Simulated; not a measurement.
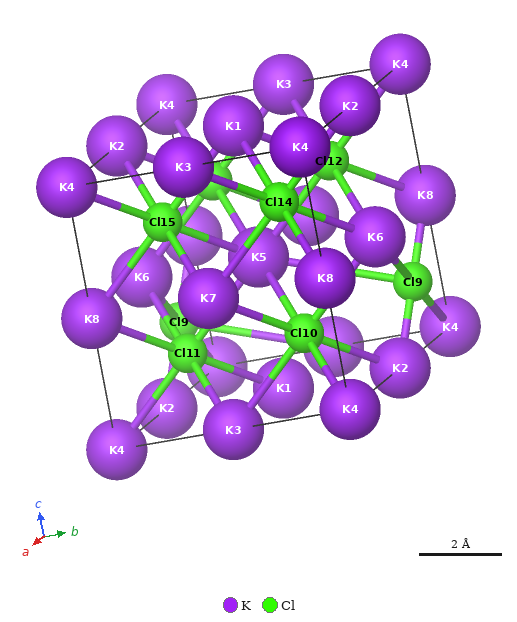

Fig. 1: The input geometry (ball-and-stick view of the cell of the calculation, seen slightly off an axis; atoms are numbered from 1 in the order of the input).

Geometry relaxation, with input and output: K8Cl7 (charge +1) (part 1 of 2)

- system: K8Cl7 (defect cell, 15 atoms in the cell, total charge +1)
- method: DFT PBEsol, scalar-relativistic, plane waves, PAW, no spin polarisation

The structure derives from an entry of the Crystallography Open Database. It belongs to a series of runs on one base structure; here: atom 9 (Cl) set half-way to the vacancy, atoms relaxed in the symmetry of that start. Figures and captions count atoms from 1; the log counts them from 0 in places.

### What the program printed
```
Warning: output.stress: scf.convergence.dr2_threshold = 1e-7 eV (the SCF's general default) is looser than the 1.5e-9 eV advised for a printed stress (1e-10 eV for each atom of the cell: 15). What an SCF threshold leaves in a stress goes as its square root, and in the free energy as the threshold itself, and one threshold admits the most on a small cell: of the crystals measured, under no hybrid functional and no lock of the moments, on runs that ended without the residual-converged pass, on stresses that held no estimate of that error, the worst erred by over 100 MPa in a component at 1e-7 eV an atom and by under 5 at 1e-10. Every solve of this run answers to scf.convergence.dr2_threshold, and the tensor of one is reported: a single SCF on the reported geometry and on this run's grids (its basis.xc_grid and basis.ecutrho_ratio typed), with scf.convergence.dr2_threshold at 1.5e-9 eV or tighter, prints it and tightens no other solve. Else set scf.convergence.dr2_threshold to 1.5e-9 eV or tighter. The threshold is an SCF's pass mark: one that does not reach it within its budget of iterations ends unconverged, or closes short of it on a stop that the run arms, and scf.convergence.dr2_threshold's page says what that costs each kind of run
Engine: dft, aarch64-unknown-linux-gnu
Pseudopotentials: kind: paw
Pseudopotential: K, paw, valence charge 9, recommended cutoff 420 eV (normal), K.paw
Pseudopotential: Cl, paw, valence charge 7, recommended cutoff 420 eV (normal), Cl.paw
Functional definition: PBEsol
  exchange = pbesol_x
  correlation = pbesol_c
Crystal: 15 atoms, lattice volume = 486.270 Å³
Basis set: ecut = 420 eV, 9505 PW (Γ), exchange–correlation on 120×120×120 points (8 copies of the dense FFT grid, shifted against one another)
Bands: 75, of which v1, the nominal top of the filled ones, is band 60 counted from 1 (59 counted from 0)
Symmetry: 8 space group operations
Space group: Immm (ITA 71), of the structure as read, at distance tolerance 7.9e-5 Å
k-points: 18 of 64
Non-local potential: K, projectors of the file, l = 0: 3, l = 1: 2, l = 2: 2
Non-local potential: Cl, projectors of the file, l = 0: 2, l = 1: 2, l = 2: 2
PAW form: soft (Blöchl's): semilocal exchange-correlation on the pseudo side does not see the compensation charge
PAW frozen core: K, regenerated for the run's functional, and the local potential with it (the file was generated under x = pbe(κ = 0.804, μ = 0.2195149727645171), c = pbe(β = 0.06672455060314922))
PAW frozen core: Cl, regenerated for the run's functional, and the local potential with it (the file was generated under x = pbe(κ = 0.804, μ = 0.2195149727645171), c = pbe(β = 0.06672455060314922))
PAW one-centre angular grid: K, 110 points (default); XC on 64 Gauss nodes
PAW one-centre angular grid: Cl, 110 points (default); XC on 64 Gauss nodes
Initial density: superposition of atomic densities (neutral atoms scaled as one to the charged cell's electrons: chi_scale 0, normalization atom), corrected by the library's trained network
Initial wavefunctions: pseudopotential atomic-orbital guess
Functional: x = pbesol(κ = 0.804, μ = 0.12345679012345678), c = pbesol(β = 0.046)
SCF iter   1: F=—  HF=-19582.168079 eV  |F-HF|=—  |Δ(HF+E_count)|=         —  Δρ=6.88e-3  dr2=5.02e-1  ethr=1.77e-3  ⟨swp⟩=7.2  Hψ=6357  notcnv=0  defer=58
preconditioner: auto → Resta (q_TF=auto, 2.161 Å⁻¹)  ε∞=2.5  [insulator: Δε(μ)=3.287 eV  Ē_g=13.914 eV  σ=0.050 eV  W_gap=1.00  n_scr=64 (ndim 8)  ℏωp=17.2 eV  f_vac=0.127  D(μ)=0.00/eV (n_scr^D=0)  ε∞_Penn≈2.5]
SCF iter   2: F=—  HF=-19582.025008 eV  |F-HF|=—  |Δ(HF+E_count)|=   1.43e-1  Δρ=2.67e-3  dr2=1.40e-1  ethr=4.18e-4  ⟨swp⟩=2.5  Hψ=2577  notcnv=0  defer=159
SCF iter   3: F=—  HF=-19582.015704 eV  |F-HF|=—  |Δ(HF+E_count)|=   9.30e-3  Δρ=8.67e-4  dr2=1.48e-2  ethr=1.16e-4  ⟨swp⟩=2.7  Hψ=2129  notcnv=0  defer=159
SCF iter   4: F=—  HF=-19582.029046 eV  |F-HF|=—  |Δ(HF+E_count)|=   1.33e-2  Δρ=2.63e-4  dr2=4.70e-4  ethr=1.23e-5  ⟨swp⟩=2.8  Hψ=2128  notcnv=0  defer=159
SCF iter   5: F=—  HF=-19582.029193 eV  |F-HF|=—  |Δ(HF+E_count)|=   1.47e-4  Δρ=8.82e-5  dr2=5.84e-5  ethr=3.92e-7  ⟨swp⟩=2.0  Hψ=2305  notcnv=0  defer=159
SCF iter   6: F=-19582.029289 eV  HF=-19582.029286 eV  |F-HF|=3.24e-6  |Δ(HF+E_count)|=   9.30e-5  Δρ=1.70e-5  dr2=2.03e-6  ethr=8.33e-9  ⟨swp⟩=21.2  Hψ=14839  notcnv=0
SCF 1 converged in 6 iterations: F = -19582.029289 eV  dr2 = 2.03e-6
  greatest PAW one-centre occupation: 0.987 electrons in one spin orbital (limit 2), on the K atom at site 7 (counted from 0), in its partial waves of l = 0
relax step   1: F+E_penalty+E_count = -19582.02928920 eV  Δ(F+E_penalty+E_count) = +0.000e0 eV  max|allowed force component| = 4.816e0 eV/Å  Δτ_max = 0.0000 Å  (6 SCF iters, dr2 threshold 1.00e-5 eV, accepted)
Initial density: handed on by an earlier stage of this run
Initial wavefunctions: those handed on with the density
iter 1 solved again at ethr=3.16e-4 eV; its pass at ethr=3.10e-3 eV (dr2=3.79e-1 eV) is discarded
SCF iter   1: F=—  HF=-19584.074394 eV  |F-HF|=—  |Δ(HF+E_count)|=         —  Δρ=7.64e-3  dr2=3.81e-1  ethr=3.16e-4  ⟨swp⟩=1.3  Hψ=5260  notcnv=0  defer=145
preconditioner: auto → Resta (q_TF=auto, 2.161 Å⁻¹)  ε∞=2.5  [insulator: Δε(μ)=3.353 eV  Ē_g=13.864 eV  σ=0.050 eV  W_gap=1.00  n_scr=64 (ndim 8)  ℏωp=17.2 eV  f_vac=0.165  D(μ)=0.00/eV (n_scr^D=0)  ε∞_Penn≈2.5]
SCF iter   2: F=—  HF=-19583.956943 eV  |F-HF|=—  |Δ(HF+E_count)|=   1.17e-1  Δρ=2.22e-3  dr2=2.44e-2  ethr=3.16e-4  ⟨swp⟩=2.1  Hψ=2261  notcnv=0  defer=145
SCF iter   3: F=—  HF=-19583.950568 eV  |F-HF|=—  |Δ(HF+E_count)|=   6.37e-3  Δρ=7.24e-4  dr2=1.34e-3  ethr=2.03e-5  ⟨swp⟩=2.1  Hψ=2576  notcnv=0  defer=146
SCF iter   4: F=—  HF=-19583.950747 eV  |F-HF|=—  |Δ(HF+E_count)|=   1.79e-4  Δρ=7.52e-5  dr2=3.61e-5  ethr=1.11e-6  ⟨swp⟩=2.0  Hψ=2191  notcnv=0  defer=146
SCF iter   5: F=-19583.950788 eV  HF=-19583.950779 eV  |F-HF|=9.06e-6  |Δ(HF+E_count)|=   3.24e-5  Δρ=2.64e-5  dr2=5.10e-6  ethr=3.01e-8  ⟨swp⟩=17.7  Hψ=12851  notcnv=0
SCF 2 converged in 5 iterations: F = -19583.950788 eV  dr2 = 5.10e-6
relax step   2: F+E_penalty+E_count = -19583.95078846 eV  Δ(F+E_penalty+E_count) = -1.921e0 eV  max|allowed force component| = 2.050e0 eV/Å  Δτ_max = 0.1978 Å  (5 SCF iters, dr2 threshold 1.00e-4 eV, accepted)
iter 1 solved again at ethr=4.56e-4 eV; its pass at ethr=3.10e-3 eV (dr2=5.48e-1 eV) is discarded
SCF iter   1: F=—  HF=-19585.041998 eV  |F-HF|=—  |Δ(HF+E_count)|=         —  Δρ=8.97e-3  dr2=5.49e-1  ethr=4.56e-4  ⟨swp⟩=1.0  Hψ=5277  notcnv=0  defer=138
preconditioner: auto → Resta (q_TF=auto, 2.161 Å⁻¹)  ε∞=2.5  [insulator: Δε(μ)=3.815 eV  Ē_g=13.943 eV  σ=0.050 eV  W_gap=1.00  n_scr=64 (ndim 8)  ℏωp=17.2 eV  f_vac=0.165  D(μ)=0.00/eV (n_scr^D=0)  ε∞_Penn≈2.5]
SCF iter   2: F=—  HF=-19584.860703 eV  |F-HF|=—  |Δ(HF+E_count)|=   1.81e-1  Δρ=2.62e-3  dr2=4.25e-2  ethr=4.56e-4  ⟨swp⟩=2.1  Hψ=2153  notcnv=0  defer=138
SCF iter   3: F=—  HF=-19584.848319 eV  |F-HF|=—  |Δ(HF+E_count)|=   1.24e-2  Δρ=8.58e-4  dr2=2.46e-3  ethr=3.54e-5  ⟨swp⟩=2.2  Hψ=2497  notcnv=0  defer=143
SCF iter   4: F=—  HF=-19584.848332 eV  |F-HF|=—  |Δ(HF+E_count)|=   1.34e-5  Δρ=1.12e-4  dr2=8.80e-5  ethr=8.33e-8  ⟨swp⟩=17.3  Hψ=12192  notcnv=0
SCF iter   5: F=-19584.848374 eV  HF=-19584.848365 eV  |F-HF|=9.35e-6  |Δ(HF+E_count)|=   3.31e-5  Δρ=3.53e-5  dr2=1.22e-5  ethr=7.33e-8  ⟨swp⟩=13.6  Hψ=12227  notcnv=0
SCF 3 converged in 5 iterations: F = -19584.848374 eV  dr2 = 1.22e-5
relax step   3: F+E_penalty+E_count = -19584.84837441 eV  Δ(F+E_penalty+E_count) = -8.976e-1 eV  max|allowed force component| = 5.485e-1 eV/Å  Δτ_max = 0.1981 Å  (5 SCF iters, dr2 threshold 1.00e-4 eV, accepted)
iter 1 solved again at ethr=7.39e-4 eV; its pass at ethr=3.10e-3 eV (dr2=8.86e-1 eV) is discarded
SCF iter   1: F=—  HF=-19585.403702 eV  |F-HF|=—  |Δ(HF+E_count)|=         —  Δρ=1.11e-2  dr2=8.87e-1  ethr=7.39e-4  ⟨swp⟩=1.0  Hψ=5424  notcnv=0  defer=121
preconditioner: auto → Resta (q_TF=auto, 2.161 Å⁻¹)  ε∞=2.5  [insulator: Δε(μ)=4.155 eV  Ē_g=13.968 eV  σ=0.050 eV  W_gap=1.00  n_scr=64 (ndim 8)  ℏωp=17.2 eV  f_vac=0.160  D(μ)=0.00/eV (n_scr^D=0)  ε∞_Penn≈2.5]
SCF iter   2: F=—  HF=-19585.109631 eV  |F-HF|=—  |Δ(HF+E_count)|=   2.94e-1  Δρ=3.25e-3  dr2=6.88e-2  ethr=7.39e-4  ⟨swp⟩=2.3  Hψ=2039  notcnv=0  defer=121
SCF iter   3: F=—  HF=-19585.090966 eV  |F-HF|=—  |Δ(HF+E_count)|=   1.87e-2  Δρ=1.10e-3  dr2=4.35e-3  ethr=5.73e-5  ⟨swp⟩=2.2  Hψ=2047  notcnv=0  defer=144
SCF iter   4: F=—  HF=-19585.090138 eV  |F-HF|=—  |Δ(HF+E_count)|=   8.27e-4  Δρ=1.27e-4  dr2=1.50e-4  ethr=3.63e-6  ⟨swp⟩=2.6  Hψ=2427  notcnv=0  defer=147
SCF iter   5: F=-19585.090190 eV  HF=-19585.090181 eV  |F-HF|=8.91e-6  |Δ(HF+E_count)|=   4.22e-5  Δρ=4.67e-5  dr2=1.84e-5  ethr=1.80e-8  ⟨swp⟩=16.4  Hψ=12239  notcnv=0
SCF 4 converged in 5 iterations: F = -19585.090190 eV  dr2 = 1.84e-5
relax step   4: F+E_penalty+E_count = -19585.09018951 eV  Δ(F+E_penalty+E_count) = -2.418e-1 eV  max|allowed force component| = 5.921e-2 eV/Å  Δτ_max = 0.1708 Å  (5 SCF iters, dr2 threshold 2.15e-5 eV, accepted)
SCF iter   1: F=—  HF=-19585.103922 eV  |F-HF|=—  |Δ(HF+E_count)|=         —  Δρ=1.59e-3  dr2=2.05e-2  ethr=1.08e-4  ⟨swp⟩=3.2  Hψ=2973  notcnv=0  defer=148
preconditioner: auto → Resta (q_TF=auto, 2.161 Å⁻¹)  ε∞=2.5  [insulator: Δε(μ)=4.223 eV  Ē_g=13.983 eV  σ=0.050 eV  W_gap=1.00  n_scr=64 (ndim 8)  ℏωp=17.2 eV  f_vac=0.158  D(μ)=0.00/eV (n_scr^D=0)  ε∞_Penn≈2.5]
SCF iter   2: F=—  HF=-19585.097128 eV  |F-HF|=—  |Δ(HF+E_count)|=   6.79e-3  Δρ=4.41e-4  dr2=1.55e-3  ethr=1.71e-5  ⟨swp⟩=2.2  Hψ=2222  notcnv=0  defer=148
SCF iter   3: F=—  HF=-19585.096652 eV  |F-HF|=—  |Δ(HF+E_count)|=   4.76e-4  Δρ=1.60e-4  dr2=1.13e-4  ethr=1.29e-6  ⟨swp⟩=2.6  Hψ=2106  notcnv=0  defer=148
SCF iter   4: F=—  HF=-19585.096649 eV  |F-HF|=—  |Δ(HF+E_count)|=   3.05e-6  Δρ=2.34e-5  dr2=4.31e-6  ethr=9.38e-8  ⟨swp⟩=2.0  Hψ=1842  notcnv=0  defer=148
SCF iter   5: F=—  HF=-19585.095942 eV  |F-HF|=—  |Δ(HF+E_count)|=   7.07e-4  Δρ=7.59e-6  dr2=2.96e-7  ethr=3.59e-9  ⟨swp⟩=2.0  Hψ=2038  notcnv=0  defer=148
SCF iter   6: F=-19585.095943 eV  HF=-19585.095942 eV  |F-HF|=1.51e-8  |Δ(HF+E_count)|=   4.43e-7  Δρ=1.69e-6  dr2=1.42e-8  ethr=8.33e-11  ⟨swp⟩=17.7  Hψ=9334  notcnv=0
SCF 5 converged in 6 iterations: F = -19585.095943 eV  dr2 = 1.42e-8
relax step   5: F+E_penalty+E_count = -19585.09594250 eV  Δ(F+E_penalty+E_count) = -5.753e-3 eV  max|allowed force component| = 2.750e-2 eV/Å  Δτ_max = 0.0273 Å  (6 SCF iters, accepted)
SCF iter   1: F=—  HF=-19585.103791 eV  |F-HF|=—  |Δ(HF+E_count)|=         —  Δρ=1.32e-3  dr2=1.24e-2  ethr=1.35e-4  ⟨swp⟩=3.1  Hψ=2362  notcnv=0  defer=147
preconditioner: auto → Resta (q_TF=auto, 2.161 Å⁻¹)  ε∞=2.5  [insulator: Δε(μ)=4.271 eV  Ē_g=13.990 eV  σ=0.050 eV  W_gap=1.00  n_scr=64 (ndim 8)  ℏωp=17.2 eV  f_vac=0.157  D(μ)=0.00/eV (n_scr^D=0)  ε∞_Penn≈2.5]
SCF iter   2: F=—  HF=-19585.099456 eV  |F-HF|=—  |Δ(HF+E_count)|=   4.33e-3  Δρ=4.30e-4  dr2=1.57e-3  ethr=1.04e-5  ⟨swp⟩=2.1  Hψ=1867  notcnv=0  defer=147
SCF iter   3: F=—  HF=-19585.098951 eV  |F-HF|=—  |Δ(HF+E_count)|=   5.05e-4  Δρ=1.44e-4  dr2=7.09e-5  ethr=1.31e-6  ⟨swp⟩=2.1  Hψ=1670  notcnv=0  defer=147
SCF iter   4: F=—  HF=-19585.098246 eV  |F-HF|=—  |Δ(HF+E_count)|=   7.06e-4  Δρ=2.72e-5  dr2=6.02e-6  ethr=5.91e-8  ⟨swp⟩=2.4  Hψ=1942  notcnv=0  defer=147
SCF iter   5: F=—  HF=-19585.098245 eV  |F-HF|=—  |Δ(HF+E_count)|=   7.64e-7  Δρ=8.08e-6  dr2=3.83e-7  ethr=5.02e-9  ⟨swp⟩=2.4  Hψ=1890  notcnv=0  defer=147
SCF iter   6: F=-19585.098245 eV  HF=-19585.098245 eV  |F-HF|=2.53e-8  |Δ(HF+E_count)|=   4.14e-7  Δρ=3.38e-6  dr2=6.38e-8  ethr=8.33e-11  ⟨swp⟩=16.4  Hψ=9728  notcnv=0
SCF 6 converged in 6 iterations: F = -19585.098245 eV  dr2 = 6.38e-8
relax step   6: F+E_penalty+E_count = -19585.09824547 eV  Δ(F+E_penalty+E_count) = -2.303e-3 eV  max|allowed force component| = 5.999e-3 eV/Å  Δτ_max = 0.0275 Å  (6 SCF iters, accepted)
```

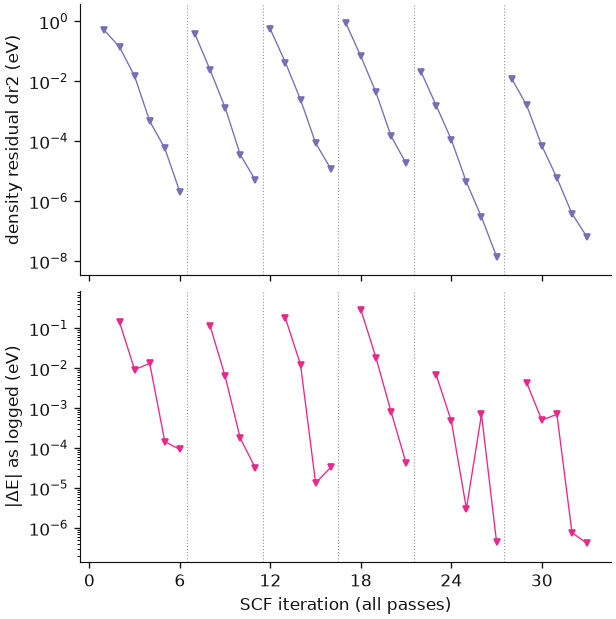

Fig. 2: Convergence of the self-consistent field: density residual dr2 and size of the energy change against the SCF iteration. The dotted lines part the SCF passes of the relaxation: geometry steps, rejected trials and re-solves on a re-selected basis. The 6 passes take 5 to 6 iterations each, 33 in all.

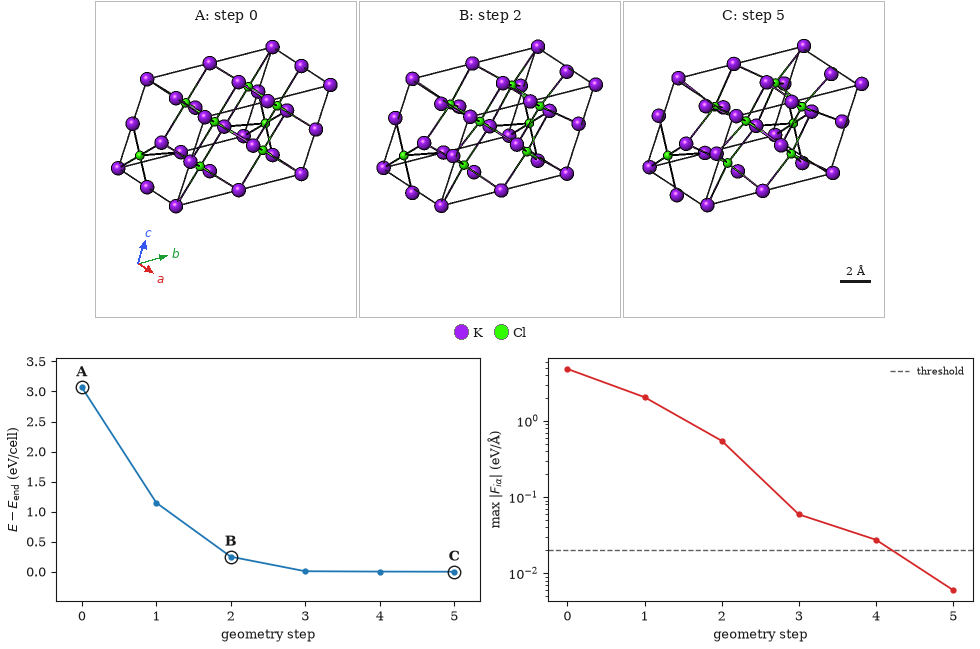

Fig. 3: Frames of the relaxation (ball-and-stick view of the cell of the calculation, seen slightly off an axis) above the curves, on which the letters mark them (the first geometry is step 0 here and step 1 in the log).

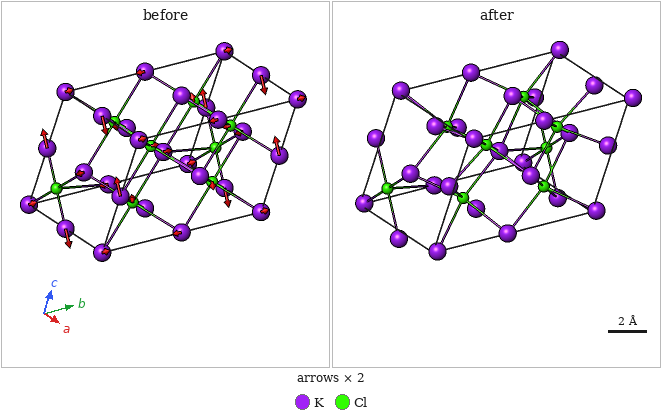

Fig. 4: Before (left) and after (right) the relaxation, at one scale (ball-and-stick view of the cell of the calculation, seen slightly off an axis). The red arrows give the displacements, magnified 2 times. The largest moves, 0.55 Å, are those of K2 and K8. By element the largest moves are K 0.55 Å, Cl 0.28 Å. The lattice vectors keep their values. Among the contacts that change: K2–Cl9 2.207 → 2.761 Å, K3–Cl9 3.822 → 3.608 Å, K1–Cl14 3.121 → 2.941 Å, K2–Cl14 3.121 → 2.954 Å. Among the angles that change: Cl14–K2–Cl15 90.0° → 112.0°, K2–Cl14–K8 90.0° → 68.0°, K3–Cl12–K6 180.0° → 166.2°. After 5 geometry steps the energy has fallen by 3.069 eV per cell of the calculation. Largest force component: 4.8 eV/Å at the start, 0.006 eV/Å at the end. (Atoms are counted from 1 in the order of the input.)

```
SCF converged after 6 iterations
Free energy (F): -19585.098245 eV
Harris-Foulkes:  -19585.098245 eV  (|F-HF|=2.53e-8)
Internal energy: -19585.098245 eV  (E = F + TS)
E sigma→0 (E₀):  -19585.098245 eV
Fermi energy:    3.106468 eV
--- Per-component energies (eV) ---
  E_band       = -1043.652067
  E_kinetic    = 3155.604750
  E_local      = -6849.523059  (includes V_loc(G=0)·N_el)
  E_nonlocal   = 309.891737
  E_hartree    = 2356.214642
  E_xc         = -1807.554324
  E_vxc        = -2156.177611  (∫ρ·V_xc dr)
  E_paw        = -10586.772735  (= ΣΔE_a)
  E_vpaw       = -215.878771  (= ΣTr[D̂ρ^β])
  E_aug_tail   = 0.000627  (compensation charges beyond the density's cutoff)
  E_ewald      = -6164.371988
  E_core_change = 1.412106  (= ΣΔE_core)
  E_smearing   = -0.000000  (= −TS)
  E_closure    = 0.000000  (closes the sum)
  E_deformation_potential = 9.720214  (in the stress; not in F)
  Σ components = -19585.098245   (vs F -19585.098245, Δ=0.00e0)
--- Forces (eV/Å), atoms counted from 1 ---
  atom   1  K     -0.00599882     0.00599882     0.00000000
  atom   2  K     -0.00569541     0.00569541     0.00000000
  atom   3  K     -0.00094346    -0.00094346    -0.00098239
  atom   4  K      0.00094346     0.00094346    -0.00098239
  atom   5  K      0.00094346     0.00094346     0.00098239
  atom   6  K     -0.00094346    -0.00094346     0.00098239
  atom   7  K      0.00599882    -0.00599882     0.00000000
  atom   8  K      0.00569541    -0.00569541     0.00000000
  atom   9  Cl     0.00000000     0.00000000     0.00000000
  atom  10  Cl     0.00119292    -0.00119292     0.00032281
  atom  11  Cl    -0.00119292     0.00119292    -0.00032281
  atom  12  Cl    -0.00119292     0.00119292     0.00032281
  atom  13  Cl     0.00119292    -0.00119292    -0.00032281
  atom  14  Cl     0.00361615     0.00361615     0.00000000
  atom  15  Cl    -0.00361615    -0.00361615     0.00000000
  max |Σ_I F_I| component: 1.73e-18 eV/Å
--- Stress (GPa, compression-positive) ---
        2.008961      -0.727804       0.000000
       -0.727804       2.008961       0.000000
       -0.000000       0.000000       0.256994
  P = ⅓ Tr σ = 1.4250 GPa (14.250 kbar)
--- Band table (eV; the first three rows and the last of 18) ---
```

Cost: the PBEsol relaxation behind this (15 atoms in its input) took 92 s on 4 threads of Arm Neoverse V1, with a peak memory of 1.4 GiB. Launch command: `dft run input.yaml --threads 4 --pin off --max-ram 9216MiB --backend cpu --events-out ev --progress --plain --runs-dir out`. The host was shared, and the program was a development build.
